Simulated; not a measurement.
TiCo$_{3}$: several calculations on one system

**1. Relaxation**

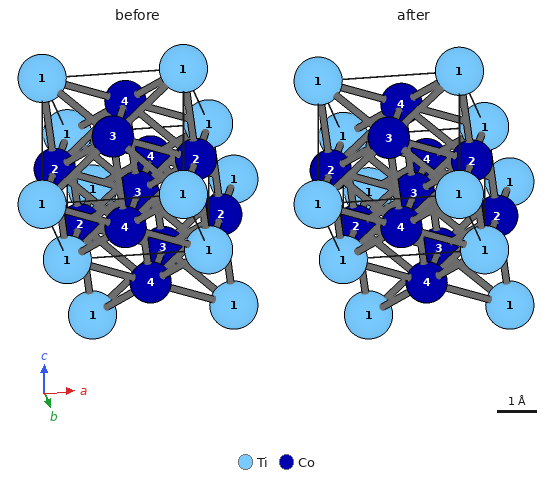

The structure of a crystal of TiCo$_{3}$ (set up in P4/mmm) before (left) and after (right) a relaxation, at one scale.

The picture is a ball-and-stick view of the cell of the calculation, repeated 1 × 2 × 1 with one cell outlined, seen from a free direction.

Case: biaxial strain in the a-b plane of +3.0 %; c and atoms relaxed.

Level of theory: DFT PBE, scalar-relativistic, plane waves, PAW.

Input file:
```yaml
crystal:
  lattice:
    - [3.7128764014, 0.0, 0.0]
    - [0.0, 3.7128764014, 0.0]
    - [0.0, 0.0, 3.5398491517]
  atoms:
    - { symbol: Ti, position: [0.0, 0.0, 0.0], spin: -0.43 }
    - { symbol: Co, position: [0.0, 0.5, 0.5], spin: 1.22 }
    - { symbol: Co, position: [0.5, 0.0, 0.5], spin: 1.22 }
    - { symbol: Co, position: [0.5, 0.5, 0.0], spin: 1.22 }
basis:
  ecutwfc: 420
kpoints:
  mp_grid: { grid: [14, 14, 14] }
hamiltonian:
  xc: pbe
scf:
  occupations: { method: gaussian, width: 0.1 }
output:
  forces: true
  stress: true
  eigenvalues: true
  populations: true
magnetization:
  spin_polarized: true
relax:
  adjacent_minimum: "off"
  f_tol: 0.008
  max_steps: 40
  cell: { stress_tol: 0.015, fix: [a, b, gamma] }
```

Launched with:
```bash
dft run input.yaml --threads 1 --pin off --max-ram 2560MiB --backend cpu --events-out ev --progress --plain --runs-dir out
```

### What changed between the two?

No atom moves by more than 0.005 Å relative to the cell. Cell: a = b unchanged at 3.713 Å, c 3.540 → 3.463 Å (−2.2 %). Volume −2.2 %. Some distances before and after: Ti1–Co2 2.565 → 2.539 Å, Co2–Co4 2.565 → 2.539 Å. The space group stays P4/mmm (No. 123). After 4 accepted moves (6 points after the start) the energy has fallen by 15.9 meV per cell of the calculation. All forces vanish by symmetry, so only the cell relaxes. Pressure: −7.21 GPa at the start and −3.32 GPa at the end. At 2 points the geometry stayed and the basis and grid were re-selected for the new cell (energy shift of 0.7 meV per cell of the calculation at most each time).

**2. Relaxation**

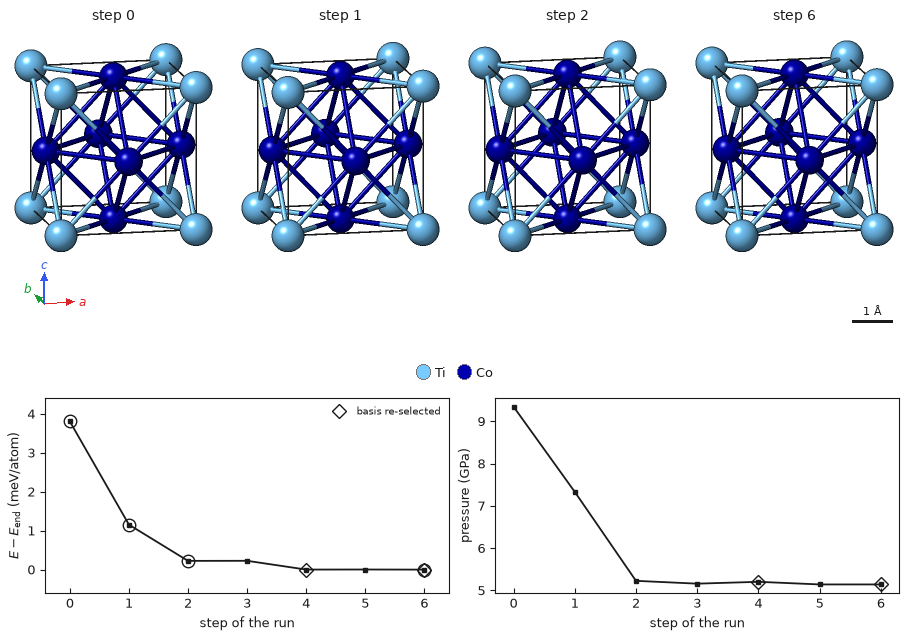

Frames of a relaxation of crystalline TiCo₃ (set up in P4/mmm), marked on the history of the run. Style: ball-and-stick. Shown: the cell of the calculation, slightly off an axis.

Case: biaxial strain in the a-b plane of -3.0 %; c and atoms relaxed.

Level of theory: DFT PBE, scalar-relativistic, plane waves, PAW. Set-up: plane-wave cutoff 420 eV; k-point mesh 14 × 14 × 14; occupations gaussian; smearing width 0.1 eV; collinear spin; cell relaxed at fixed a, b, gamma; force threshold 0.008 eV/Å; at most 40 steps.

Q: Describe the path.

A: The atoms keep their places relative to the cell (all moves are under 0.005 Å). The drawn cell changes as follows: a = b unchanged at 3.497 Å, c 3.670 → 3.743 Å (+2.0 %); the volume changes by +2.0 %. Some distances before and after: Co–Ti 2.534 → 2.561 Å, Co–Co 2.534 → 2.561 Å. The space group stays P4/mmm (No. 123). After 4 accepted moves (6 points after the start) the energy has fallen by 3.8 meV per atom. All forces vanish by symmetry, so only the cell relaxes. Pressure: 9.35 GPa at the start and 5.14 GPa at the end. At 2 points the geometry stayed and the basis and grid were re-selected for the new cell (energy shift of 0.2 meV per atom at most each time). From step 0 to 1: volume +0.9 %, energy −2.6 meV per atom. From step 1 to 2: volume +1.0 %, energy −0.9 meV per atom. From step 2 to 6: energy −0.2 meV per atom.

```
step  E − E(0), meV/atom  pressure, GPa  volume, Å³/atom                      note
   0                0.00           9.35           11.216                          
   1               -2.65           7.33           11.321                          
   2               -3.58           5.23           11.432                          
   3               -3.58           5.16           11.436                          
   4               -3.80           5.20           11.436  same geometry, new basis
   5               -3.80           5.14           11.439                          
   6               -3.80           5.14           11.439  same geometry, new basis
```

**3. Series**

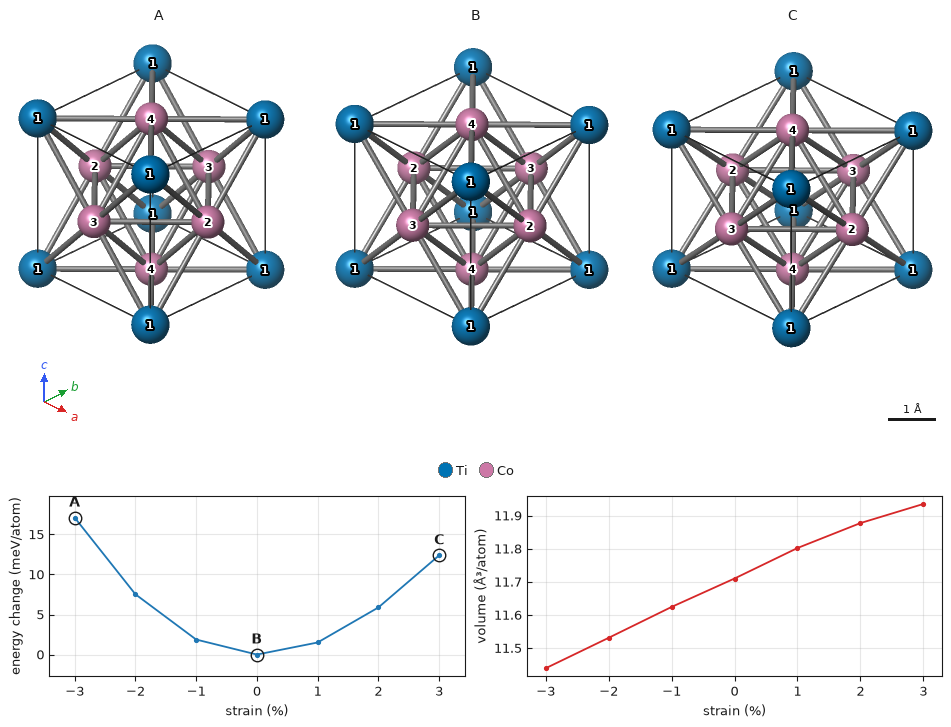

Members of a series of calculations on crystalline TiCo$_{3}$ (set up in Pm-3m), marked on the first curve. The picture is a ball-and-stick view of the cell of the calculation, seen from a free direction.

These are results of an electronic-structure code, DFT PBE, scalar-relativistic, plane waves, PAW, not measurements. Set-up: plane-wave cutoff 420 eV; k-point mesh 14 × 14 × 14; occupations gaussian; smearing width 0.1 eV; collinear spin.

Q: Describe the series.

A: Biaxial strain in the a–b plane, c and atoms relaxed. A (strain −3.0 %): energy change 17.1 meV/atom, volume 11.44 Å³ per atom. B (strain 0.0 %): energy change 0.0 meV/atom, volume 11.71 Å³ per atom. C (strain 3.0 %): energy change 12.4 meV/atom, volume 11.94 Å³ per atom. The rest compares A with C. The drawn cell changes as follows: a = b 3.497 → 3.713 Å (+6.2 %), c 3.743 → 3.463 Å (−7.5 %); the volume changes by +4.3 %. Some distances before and after: Co–Ti 2.472 → 2.625 Å, Co–Co 2.472 → 2.625 Å, Co–Co 2.561 → 2.539 Å.

Wall time of the runs with 4 atoms in the input, where recorded: PBE single point, 17 s; PBE cell relaxation (6 runs), 2 to 3.4 min each. They ran on one thread of AMD EPYC 9R45 (Zen 5). This isn't a like-for-like benchmark. The hosts were shared, so the times are rough. The program was a development build.
